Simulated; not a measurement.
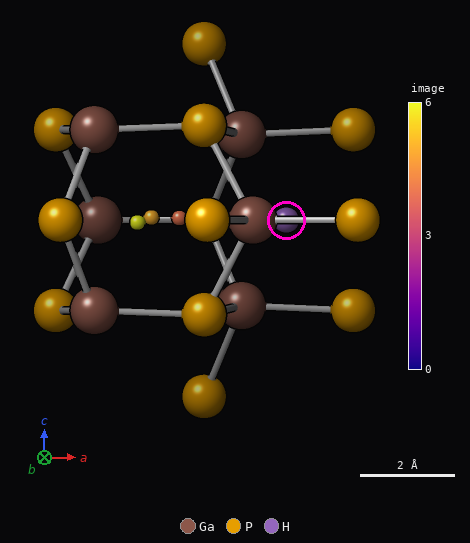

NEB run on a defect cell of composition Ga₆P₆H (cell charge −1) (13 atoms in the cell). Images are numbered from 0 (start) to 6 (end). The start is drawn whole; smaller spheres mark the moving atoms (H) in the later images, joined by lines and coloured by the number of the image. Style: ball-and-stick. Shown: the atoms within 4.6 Å of the middle of the path, along the b axis. The moving atom is ringed, with any periodic copies. Bonds to atoms that aren't drawn are left out.

All numbers below come from an electronic-structure code, DFT PBE, scalar-relativistic, plane waves, PAW. Settings: plane-wave cutoff 420 eV; k-point mesh 2 × 3 × 3; Gaussian smearing 0.02 eV; 5 movable images; climbing image.

Q: What moves, how far, and at what cost in energy?

A: The H atom travels furthest, 3.20 Å from end to end, along −a, on a path that bends up to 0.13 Å away from the straight line. At the highest image its nearest neighbour (Ga) is 2.21 Å away, against 1.70 Å at the start, and the surrounding atoms stand up to 0.27 Å off the mean of their end positions. The barrier is about 1.01 eV in both directions, with image 3 at the top; the ends have the same energy. The band converged in 7 iterations, with a climbing image at the top.

Limits of the set-up: the periodic images lie only 6.4 Å apart, so the values are limited by the cell's size; the cell is charged, on a uniform background, and energies carry no finite-size correction.

Cost: 3.1 min on 4 threads of Arm Neoverse V2, on a shared host, peak memory 1.3 GiB.
